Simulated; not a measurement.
## Electronic structure of Zn$_{3}$In$_{2}$O$_{6}$ in real space

The calculation's input:

```
crystal:
  lattice:
    - [1.7257912511, 0.9963860434, 14.1270350317]
    - [-1.7257912511, 0.9963860434, 14.1270350317]
    - [0.0, -1.9927720868, 14.1270350317]
  atoms:
    - { symbol: Zn, position: [0.7376756178, 0.7376756178, 0.7376756178] }
    - { symbol: Zn, position: [0.2618702587, 0.2618702587, 0.2618702587] }
    - { symbol: Zn, position: [0.8688922004, 0.8688922004, 0.8688922004] }
    - { symbol: In, position: [0.9997496197, 0.9997496197, 0.9997496197] }
    - { symbol: In, position: [0.1367870111, 0.1367870111, 0.1367870111] }
    - { symbol: O, position: [0.0848053647, 0.0848053647, 0.0848053647] }
    - { symbol: O, position: [0.9159969216, 0.9159969216, 0.9159969216] }
    - { symbol: O, position: [0.80464467, 0.80464467, 0.80464467] }
    - { symbol: O, position: [0.1894151426, 0.1894151426, 0.1894151426] }
    - { symbol: O, position: [0.6913020766, 0.6913020766, 0.6913020766] }
    - { symbol: O, position: [0.3088151169, 0.3088151169, 0.3088151169] }
kpoints:
  mp_grid: { grid: [8, 8, 8] }
hamiltonian:
  xc: pbesol
scf:
  occupations: { method: fermi_dirac, width: 0.02 }
relax:
  f_tol: 0.005
  cell: {}
output:
  write_density: true
  write_potential: true
  elf: true
  volumetric_format: npy
```

Below, planes, directions and counts refer to the conventional cell (a = 3.41 Å, b = 3.41 Å, c = 41.65 Å, α = 90.00°, β = 90.00°, γ = 120.00°).

The fields are those of the run's last geometry, not of the input's.

Space group R3m; a cell that goes back to a database of computed crystals (as listed there, or changed since), not necessarily the ambient phase; started from the database structure prototype, which need not be the ambient phase.

Method: DFT, PBEsol, plane waves, PAW.

Core electrons are frozen (PAW), and the valence fields are smoothed inside the atomic spheres.

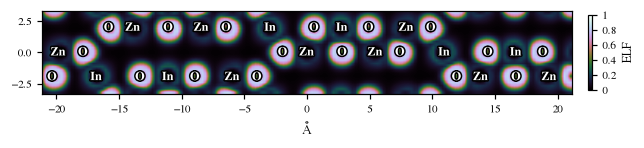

Figure 1. ELF on the (110) plane of the conventional cell.

Question: Read the bonding off the picture.

Answer: The plane passes through Zn, In and O nuclei. Zn–O (1.93 Å): the ELF peaks at about 0.85 in the valence shell of O, 0.6 Å from its nucleus, and is about 0.30 at the midpoint; no localised pair shows between them. In–O (1.97 Å): the ELF peaks at about 0.80 in the valence shell of O, 0.6 Å from its nucleus, and is about 0.20 at the midpoint: no shared electron pair shows on this line. Zn–O (2.03 Å): the ELF peaks at about 0.85 in the valence shell of O, 0.6 Å from its nucleus, and is about 0.25 at the midpoint; no localised pair shows between them. In–O (2.17 Å): the ELF peaks at about 0.85 in the valence shell of O, 0.6 Å from its nucleus, and is about 0.15 at the midpoint: no shared electron pair shows on this line. In–O (2.21 Å): the ELF peaks at about 0.85 in the valence shell of O, 0.6 Å from its nucleus, and is about 0.15 at the midpoint; no shared electron pair shows on this line.

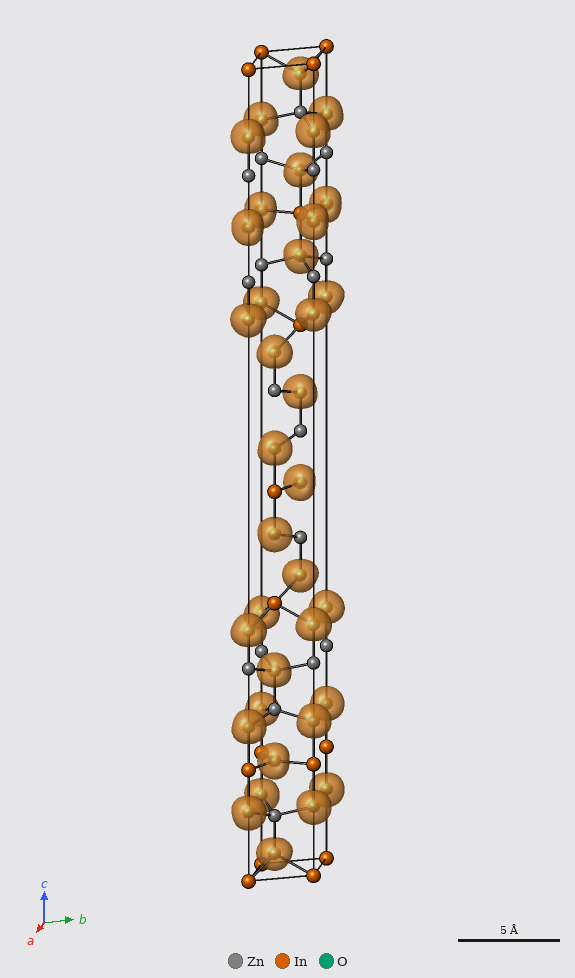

Figure 2. Isosurface of the electron localisation function at 0.65 (orange), seen slightly off an axis. Only the valence region is drawn (cores and ρ < 0.01 e/Å³ removed). Sticks mark near contacts.

Question: Describe the localisation domains.

Answer: The ELF exceeds this value in 18 regions wrapped around O (the valence shell of each), counted in one cell of 33 atoms. Regions shared between cells count once.

Question: Metal or insulator at this level of theory?

Answer: It is gapped, with a Kohn–Sham gap of 0.58 eV at the computed k-points (the band edges may lie off the mesh, which would make the gap smaller).

Timing: the PBEsol relaxation behind this (11 atoms in its input) took 24 s of wall time on one NVIDIA H100 GPU, with 2 threads of AMD EPYC 7R13 (Zen 3). The host was shared with other jobs. The program was a development build.
